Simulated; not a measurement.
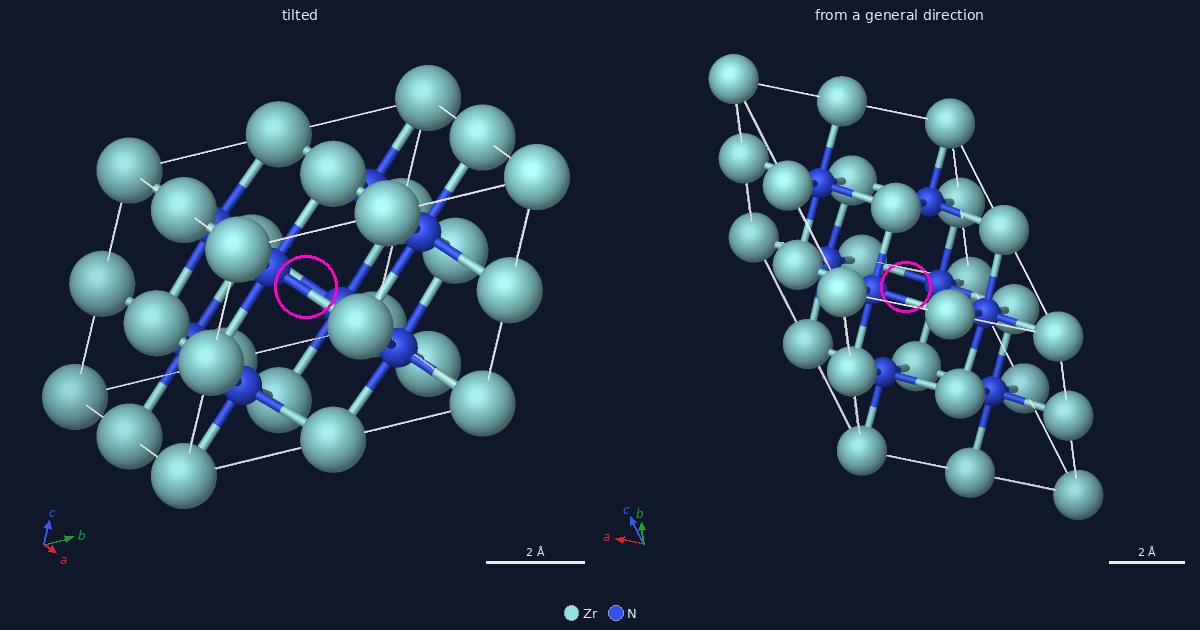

Drawn in the ball-and-stick manner and seen slightly off an axis and from a general direction. Atoms at the boundary of the supercell (the box) are drawn once for each face, edge or corner they touch. The host is ZrN, in a cell of 16 sites, and the cell is neutral. A ring marks the defect's site.

### What kind of defect was put in?

A zirconium vacancy. Around the empty site lie six N at about 2.4 Å.

The atoms were relaxed in the host's cell with the program, DFT PBE, scalar-relativistic, plane waves, PAW.

Timing: the PBE relaxation behind this (15 atoms in its input) took 4.8 s (wall time) on 4 threads of Intel Xeon at 2.7 GHz, with a peak memory of 0.42 GiB. The machine was shared with other jobs. The program was a development build.
